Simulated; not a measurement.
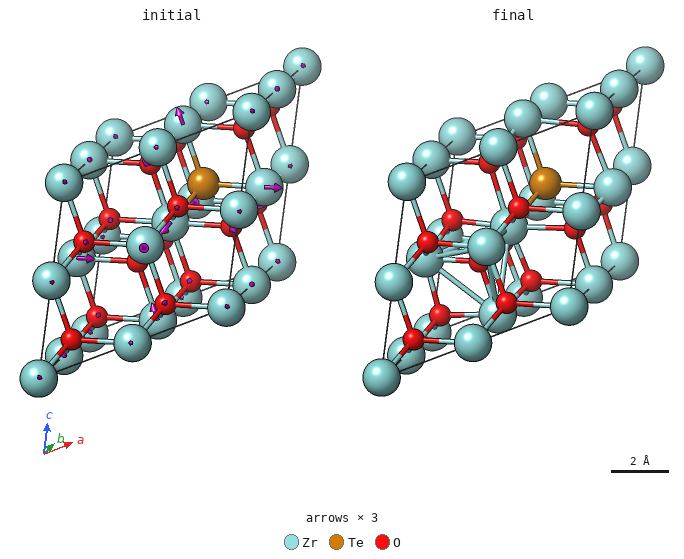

The structure of a defect cell of composition Zr8TeO15 before (left) and after (right) a relaxation, at one scale. The purple arrows give the displacements, magnified 3 times.

The picture is a ball-and-stick view of the cell of the calculation (origin shifted), seen slightly off an axis.

Level of theory: DFT, PBE, plane-wave PAW, default files, scalar-relativistic. Set-up: plane-wave cutoff 420 eV; k-point mesh 3 × 3 × 3; occupations fermi dirac; smearing width 0.01 eV; no spin polarisation; atoms relaxed in a fixed cell; force threshold 0.03 eV/Å; at most 40 steps.

> What changed between the two?

After 4 accepted moves (5 points after the start) the energy has fallen by 6.915 eV per cell of the calculation. Largest force component: 8 eV/Å at the start, 0.022 eV/Å at the end. 1 step only repeated the SCF at the same geometry. The largest moves, 0.23 Å, are those of Zr atoms. By element the largest moves are Zr 0.23 Å, O 0.14 Å. Te stays in place. The cell doesn't change. Some distances before and after: Zr–Zr 3.599 → 3.221 Å, Te–Zr 2.204 → 2.435 Å, O–Zr 2.204 → 1.973 Å, O–Zr 2.204 → 2.363 Å. Bond angles that change, for instance: Zr–O–Zr 109.5° → 100.7°, Zr–O–Zr 109.5° → 114.6°, Zr–O–Zr 109.5° → 112.7°. The run took 84 s on 1 thread of Intel(R) Xeon(R) Platinum 8488C (Sapphire Rapids), with other jobs on the host, peak memory 0.77 GiB.

Limits of the set-up: the periodic images lie only 7.2 Å apart, so the values are limited by the cell's size.
